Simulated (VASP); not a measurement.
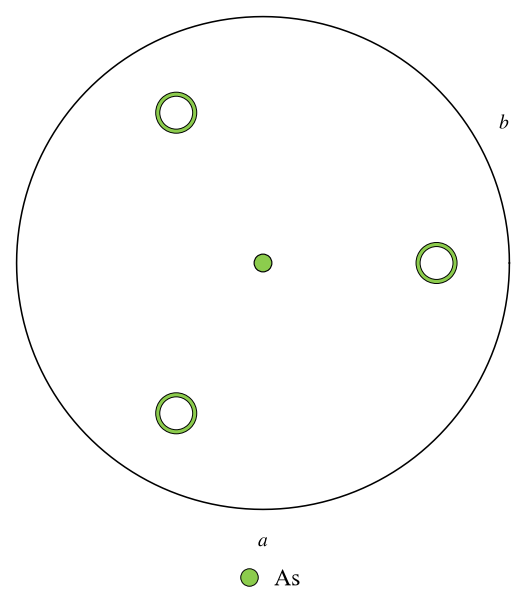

Directions from one indium atom at (1/3, 2/3, 0.001) to its bonded neighbours, in stereographic projection down c (filled: above the plane of the page or in it, open: below). Crystal: InAs, coordinates from a relaxation with VASP, VASP Kohn-Sham DFT of a periodic cell, LDA, VASP PAW LDA potentials, recommended. Symmetry computed with spglib at a tolerance of 0.002 Å; standard conventional cell.

Neighbours are counted up to 3.18 Å for As.

```cif
data_structure
_symmetry_space_group_name_H-M 'P 1'
_symmetry_Int_Tables_number 1
_cell_length_a 4.2562
_cell_length_b 4.2562
_cell_length_c 6.9947
_cell_angle_alpha 90.000
_cell_angle_beta 90.000
_cell_angle_gamma 120.000
_cell_volume 109.73
loop_
_atom_site_label
_atom_site_type_symbol
_atom_site_fract_x
_atom_site_fract_y
_atom_site_fract_z
_atom_site_occupancy
In1 In 0.33333 0.66667 0.00058 1
In2 In 0.66667 0.33333 0.50058 1
As1 As 0.33333 0.66667 0.37492 1
As2 As 0.66667 0.33333 0.87492 1
```

Q: How many neighbours are there, and at what angles?

A: 4: 3 As at 2.61 Å, 1 As at 2.62 Å. Angles between bonds: 109° (3×), 110° (3×).

Q: What is the site's symmetry in the crystal?

A: Point group 3m (C3v), order 6: one threefold axis, three mirror planes. In No. 186, P6₃mc this is Wyckoff position 2b.

Time and hardware: the LDA cell relaxation behind this (4 atoms in its input) took 3.2 min of wall time on one MPI rank of Intel Xeon Platinum 8488C (Sapphire Rapids). Launch command: `mpirun -np 1 vasp_std > vasp.out`. The host was shared, so the time is rough.
